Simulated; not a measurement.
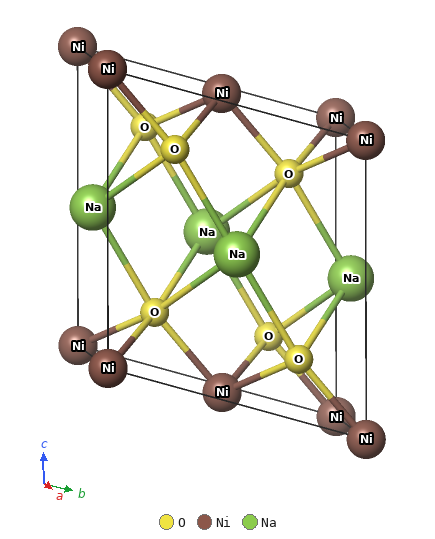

Ball-and-stick drawing of the structure, looking slightly off an axis. Atoms at the boundary of the cell (the run's own, in a reduced setting) (the box) are drawn once for each face, edge or corner they touch.

```cif
data_structure
_symmetry_space_group_name_H-M 'P 1'
_symmetry_Int_Tables_number 1
_cell_length_a 3.0506
_cell_length_b 5.0941
_cell_length_c 5.5210
_cell_angle_alpha 106.864
_cell_angle_beta 90.553
_cell_angle_gamma 93.632
_cell_volume 81.91
loop_
_atom_site_label
_atom_site_type_symbol
_atom_site_fract_x
_atom_site_fract_y
_atom_site_fract_z
_atom_site_occupancy
O1 O 0.48050 0.24150 0.20500 1
O2 O 0.98050 0.74150 0.20500 1
O3 O 0.01950 0.25850 0.79500 1
O4 O 0.51950 0.75850 0.79500 1
Ni1 Ni 0.00000 0.00000 0.00000 1
Ni2 Ni 0.50000 0.50000 0.00000 1
Na1 Na 0.50000 0.00000 0.50000 1
Na2 Na 0.00000 0.50000 0.50000 1
```

Theory: DFT, PAW plane waves, PBE+U. Numerical settings: a plane-wave cutoff of 420 eV, k-points about 0.37 Å⁻¹ apart, Gaussian smearing of 0.053 eV, U_eff = 2.07 eV on Ni d, collinear spins.

### What moments result, and how are they ordered?

In the lowest state found: ferromagnetic (within this cell). Site moments: 2 Ni +0.8 μB. The net spin moment of the whole cell is 2.0 μB, including what lies between the atoms and on sites without an arrow.

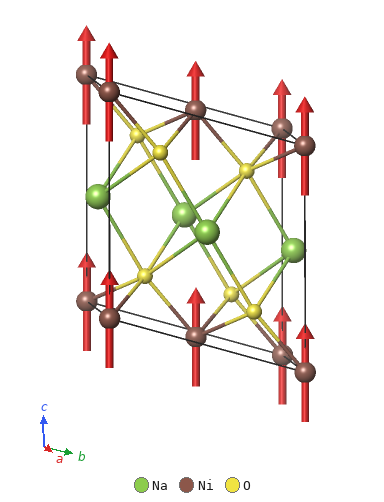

Arrows are the site magnetic moments above 0.25 μB (those induced on non-metal atoms are left out); longer means larger, and red and blue are up and down (without spin-orbit coupling the axis itself is arbitrary).

About the cell: it is a structure as deposited in the Crystallography Open Database, scaled to 102.6 % of the listed volume, and it is unrelaxed. The program was used for an electronic-structure calculation on it.

At this level of theory the cell isn't at rest (force components up to 0.9 eV/Å), so its distances can differ from those at equilibrium, the more so the softer the solid, and its magnetic state may change on relaxation.

Timing: the run behind this (8 atoms in its input) took 1.9 min (wall time) on one thread (processor not recorded). The program was a development build.
